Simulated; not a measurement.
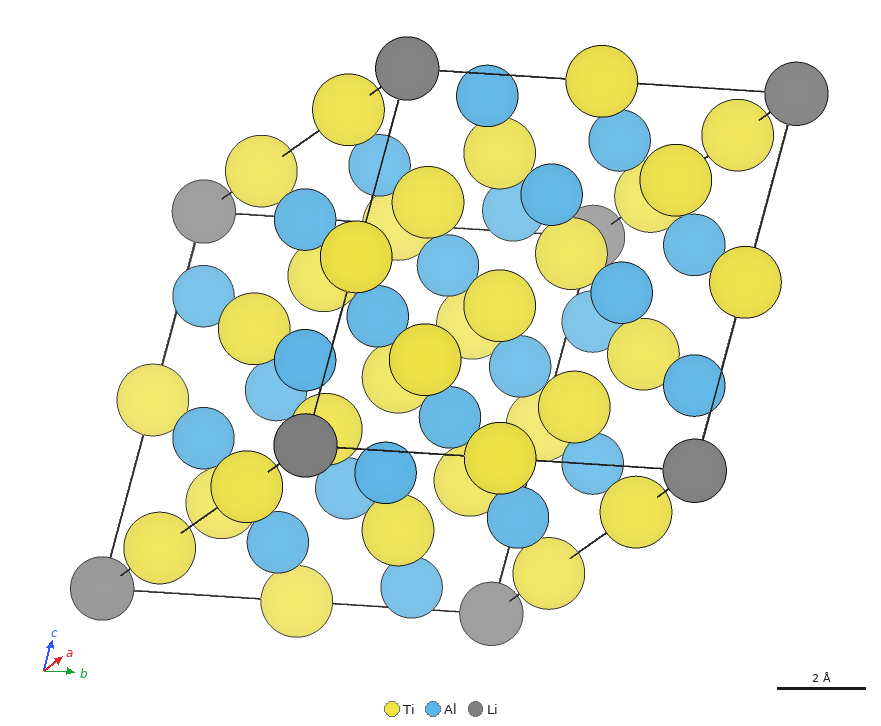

Drawn in the spheres-only manner and seen from a general direction. The simulation cell is outlined; an atom on or near a face, edge or corner is repeated at each equivalent position. Cell: a = 8.157 Å, b = 8.962 Å, c = 8.962 Å, α = 78.05°, β = 62.93°, γ = 62.93°.

The solid is LiTi₁₆Al₁₆. Counting shared atoms by their share gives 1 Li, 16 Ti, 16 Al, or 33 atoms.

Provenance: a structure listed in the Materials Project, repeated into a supercell with a point defect put in. The atoms were relaxed in a fixed cell with DFT PBE, scalar-relativistic, plane waves, PAW.

Cost: the PBE relaxation behind this (33 atoms in its input) took 10 min (wall time) on 4 threads of Intel Xeon 6975P-C (Granite Rapids), with a peak memory of 3.3 GiB. The host was shared with other jobs. The program was a development build.
